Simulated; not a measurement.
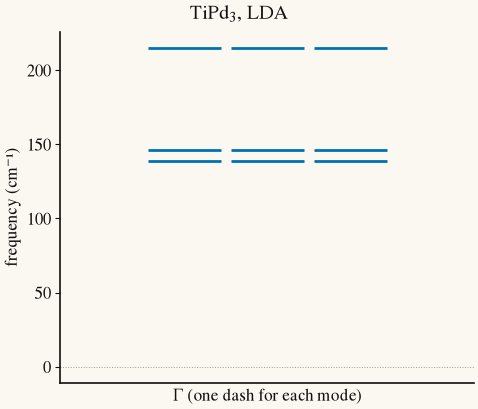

Caption: Zone-centre optical phonon frequencies (the three acoustic modes are left out) for TiPd₃, space group Pm-3m (No. 221).

No frequency is imaginary, so the structure is stable to these displacements (zone-boundary modes weren't tested here). The highest mode lies at 214.7 cm⁻¹. The optical modes lie at 138.7 (×3), 146.4 (×3), 214.7 (×3) cm⁻¹.

Computed with an electronic-structure code: harmonic phonon frequencies at the zone centre with atoms at rest in the given cell, without the long-range term of polar modes, the three translations left out, imaginary frequencies are negative; plane waves with PAW datasets, Γ-centred k mesh. Level: LDA, no spin polarisation.

| setting | value |
| --- | --- |
| wave cutoff | 420 eV |
| k mesh | 12×12×12 |
| occupations | Fermi–Dirac |
| smearing width | 0.15 eV |
| volume relative to the relaxed cell | 1.02 |
| phonon method | linear response |

Structure:
```yaml
crystal:
  lattice:
    - [3.85941, 0.00000, 0.00000]
    - [0.00000, 3.85941, 0.00000]
    - [0.00000, 0.00000, 3.85941]
  atoms:
    - { symbol: Ti, position: [0.00000, 0.00000, 0.00000] }
    - { symbol: Pd, position: [0.00000, 0.50000, 0.50000] }
    - { symbol: Pd, position: [0.50000, 0.00000, 0.50000] }
    - { symbol: Pd, position: [0.50000, 0.50000, 0.00000] }
```

Caveats: metal sensitive to the k mesh.

Time and hardware: the LDA phonon run behind this took 9.6 min of wall time on one thread of Arm Neoverse V2, with a peak memory of 2 GiB. Command: `dft run input.yaml --threads 1 --pin off --max-ram 3072MiB --backend cpu --events-out ev --progress --plain --runs-dir out`. The host was shared with other jobs. The program was a development build.
